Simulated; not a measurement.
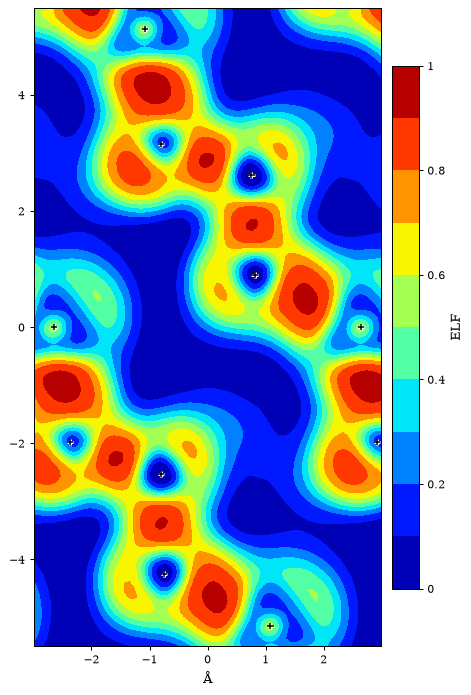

The ELF on a plane through atoms (crosses mark nuclei in the plane).

These are results of DFT PBE, scalar-relativistic, plane waves, PAW, not measurements.

Candidates:
A. SiC, a = 5.29 Å, b = 5.37 Å, c = 8.52 Å, α = 84.99°, β = 72.14°, γ = 73.11°. Space group P1; a generated structure, not necessarily the stable one.
B. In7Ga6CuP14 (cell charge −1, with a compensating background) (cell with a defect), a = 9.08 Å, b = 9.08 Å, c = 9.08 Å, α = 72.36°, β = 72.36°, γ = 72.36°. Spin-polarised.
C. Al4Ga4N8F (cell charge −1, with a compensating background) (cell with a defect), a = 6.32 Å, b = 6.32 Å, c = 6.32 Å, α = 90.22°, β = 119.87°, γ = 119.87°. 

**Which candidate gave the map?**

Candidate A: SiC on the (001) plane of the conventional cell, which holds C and Si. C–C (1.66 Å): the ELF peaks at about 0.95 between the atoms: a shared electron pair.

Timing: 3 timed runs behind this (inputs of 17 to 28 atoms) needed 85 to 97 s of wall time each, on 4 threads of various AMD EPYC and Arm Neoverse processors. The hosts were shared, and the program was a development build.
